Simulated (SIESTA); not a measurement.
# A series of single points on InP

System: InP (P6₃mc, 4 atoms in the cell).
Method: Kohn-Sham DFT of a periodic cell, PBEsol, PseudoDojo 0.4 standard, converted to PSML, no spin polarisation (SIESTA 5.4.2).

The 7 runs differ only in the geometry, by an even scaling of the cell at fixed fractional positions. The structure derives from a Materials Project entry.

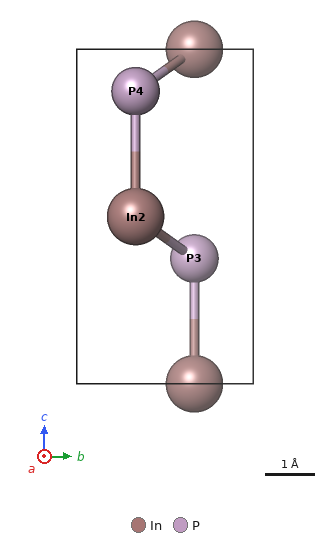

Figure 1. The structure of run 4 (ball-and-stick view of the cell of the calculation, along the a axis; atoms are numbered from 1 in the order of the input). An atom can appear more than once, as a periodic image.

## Input of run 4
```
SystemName                      InP
SystemLabel                     InP
NumberOfSpecies                 2
NumberOfAtoms                   4
%block ChemicalSpeciesLabel
  1  49 In
  2  15 P
%endblock ChemicalSpeciesLabel

LatticeConstant                 1.0 Ang
%block LatticeVectors
     4.1681106533     0.0000000000     0.0000000000
    -2.0840553266     3.6096897115     0.0000000000
     0.0000000000     0.0000000000     6.8399900700
%endblock LatticeVectors
AtomicCoordinatesFormat         Fractional
%block AtomicCoordinatesAndAtomicSpecies
     0.3333333333     0.6666666667     0.0001962500  1  In
     0.6666666667     0.3333333333     0.5001962500  1  In
     0.3333333333     0.6666666667     0.3748047500  2  P
     0.6666666667     0.3333333333     0.8748047500  2  P
%endblock AtomicCoordinatesAndAtomicSpecies

%block kgrid.MonkhorstPack
    7   0   0  0.0
    0   7   0  0.0
    0   0   4  0.0
%endblock kgrid.MonkhorstPack
XC.Functional                   GGA
XC.Authors                      PBEsol
PAO.BasisSize                   DZP
PAO.EnergyShift                 0.003 Ry
Mesh.Cutoff                     500 Ry
OccupationFunction              FD
ElectronicTemperature           0.05 eV
MaxSCFIterations                120
SCF.MustConverge                false
SCF.Mixer.Method                Pulay
SCF.Mixer.Weight                0.25
SCF.Mixer.History               8
SCF.DM.Tolerance                5.0e-05
SCF.H.Tolerance                 1.0e-03 eV
WriteForces                     true
Charge.Mulliken                 end
%block PAO.Basis
  In 4
  n=5 0 2
    6.955 0.000
  n=5 1 2
    9.500 0.000
  n=4 2 2
    4.114 0.000
  n=5 2 1
    9.500
%endblock PAO.Basis
```

Command:
```bash
siesta < InP.fdf > InP.out 2>&1
```

Lattice vectors (Å) and fractional positions of run 4:
```
   4.168111    0.000000    0.000000
  -2.084055    3.609690    0.000000
   0.000000    0.000000    6.839990
In  0.333333  0.666667  0.000196
In  0.666667  0.333333  0.500196
P   0.333333  0.666667  0.374805
P   0.666667  0.333333  0.874805
```

Run 3 differs from it as follows:
```diff
-     4.1681106533     0.0000000000     0.0000000000
-    -2.0840553266     3.6096897115     0.0000000000
-     0.0000000000     0.0000000000     6.8399900700
+     4.1401359134     0.0000000000     0.0000000000
+    -2.0700679567     3.5854628761     0.0000000000
+     0.0000000000     0.0000000000     6.7940827132
```

## Results, with one run withheld

| run | volume per atom (Å³) | free energy per atom, from the lowest run given (meV) | pressure (GPa) | gap on the mesh (eV) |
| --- | --- | --- | --- | --- |
| 1 | 24.184 | 16.20 | 4.16 | 1.03 |
| 2 | 24.699 | 5.72 | 2.41 | 0.90 |
| 3 | 25.213 | ? | ? | ? |
| 4 | 25.728 | 0.00 | −0.50 | 0.65 |
| 5 | 26.242 | 3.64 | −1.73 | 0.54 |
| 6 | 26.757 | 10.99 | −2.82 | 0.42 |
| 7 | 27.272 | 21.69 | −3.80 | 0.31 |

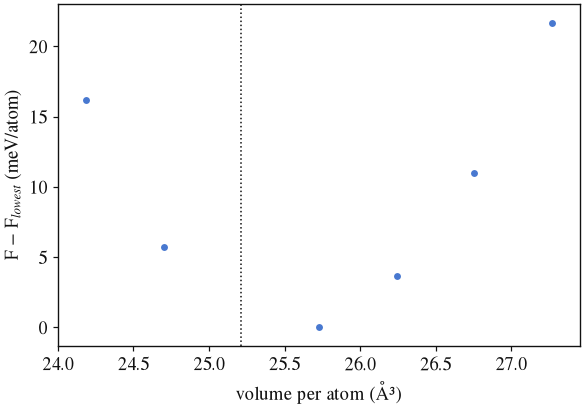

Figure 2. Free energy per atom of the runs given; the dotted line marks run 3.

What should run 3 give?

A cubic polynomial in V^(−2/3) (the Birch–Murnaghan form), fitted to the 6 runs given, misses them by at most 0.01 meV per atom. With x = V^(−2/3) − 0.11460 Å⁻², it reads F = 0.16824 − 1331.2 x + 9.0042e+05 x² + 2.8422e+06 x³ (meV per atom). At run 3 it gives 0.52 meV per atom, and the run itself gives 0.58. The slope of the fit gives a pressure −dF/dV of 0.87 GPa there, and the run prints 0.89 GPa. The fit has its minimum at 25.530 Å³ per atom, where V d²F/dV² gives 67.3 GPa. Cell shape and fractional positions are held, so this is the stiffness under even scaling; the relaxed bulk modulus wasn't computed. The gap on the mesh goes, without turning, from 1.03 eV in run 1 to 0.31 eV in run 7; run 3 has 0.78 eV. These are gaps of this functional on this mesh, which can miss the band edges; they aren't the measured gap.

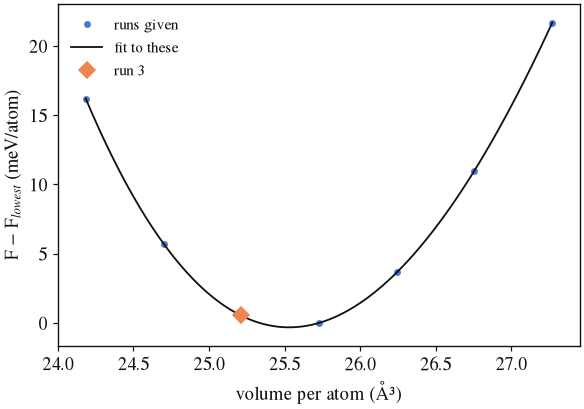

Figure 3. The fit and the withheld run.

## Some lines of the output (run 3)
```
[...]
outcell: Cell volume (Ang**3)        :    100.8534
stepf: Fermi-Dirac step function
siesta: Etot    =     -3983.624851
siesta: FreeEng =     -3983.624851
        iscf     Eharris(eV)        E_KS(eV)     FreeEng(eV)     dDmax    Ef(eV) dHmax(eV)
siesta: E_KS(eV) =            -3984.7849
siesta: E_KS - E_eggbox =     -3984.7849
siesta: Etot    =     -3984.784875
siesta: FreeEng =     -3984.784881
siesta:         Fermi =      -4.685150
siesta: Cell volume =        100.853427 Ang**3
    Orbital volume contribution        =           5.507750 eV
```

Notes: Points of doubt noted for this run: mulliken charges of long orbitals. With a small basis of atomic orbitals these values can differ much from converged plane-wave results.

Cost: 7 timed runs behind this (PBEsol single point; inputs of 4 atoms) took 54 to 66 s of wall time each (median 64 s), on one thread of Arm Neoverse V1. The hosts were shared with other jobs, which can slow a run.
